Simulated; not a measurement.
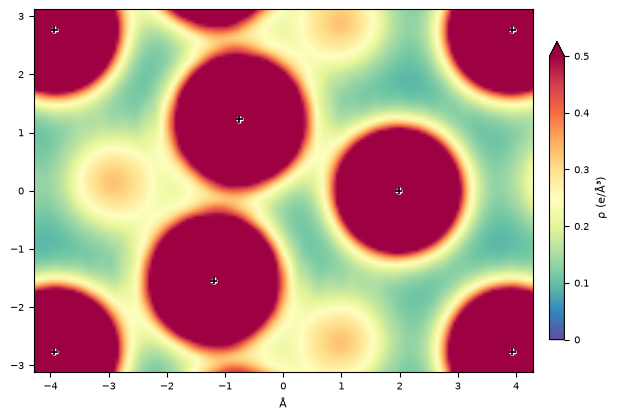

The valence charge density (pseudo) on a plane through atoms (crosses mark nuclei in the plane).

These are results of DFT LDA, scalar-relativistic, plane waves, PAW, not measurements.

Candidates:
A. PbAu₂, a = 7.87 Å, b = 5.54 Å, c = 11.16 Å, α = 90.00°, β = 90.00°, γ = 90.00°. Space group Pbcn; a cell that goes back to a database of computed crystals (as listed there, or changed since), not necessarily the ambient phase.
B. Ti₂Co, a = 7.75 Å, b = 7.75 Å, c = 7.75 Å, α = 60.00°, β = 60.00°, γ = 60.00°. Space group Fd-3m; a cell that goes back to a database of computed crystals (as listed there, or changed since), not necessarily the ambient phase; computed without spin polarisation.
C. Te₂Mo, a = 6.29 Å, b = 3.44 Å, c = 13.37 Å, α = 90.00°, β = 93.85°, γ = 90.00°. Space group P2₁/m; computed without spin polarisation.

Which system is this?

Candidate A: PbAu₂ on the (001) plane of the conventional cell, which holds Pb and Au. Pb–Au (3.00 Å): ρ is about 0.25 e/Å³ halfway. Pb–Pb (3.39 Å): ρ is about 0.13 e/Å³ halfway.

Wall times: LDA single point (2 runs, 12 to 24 atoms), 95 s to 3 min each; LDA cell relaxation (24 atoms), 11 min. They ran on 8 threads of Intel Xeon at 2.5 GHz (Skylake/Cascade Lake). This isn't a like-for-like benchmark. The hosts were shared, so the times are rough. The program was a development build.
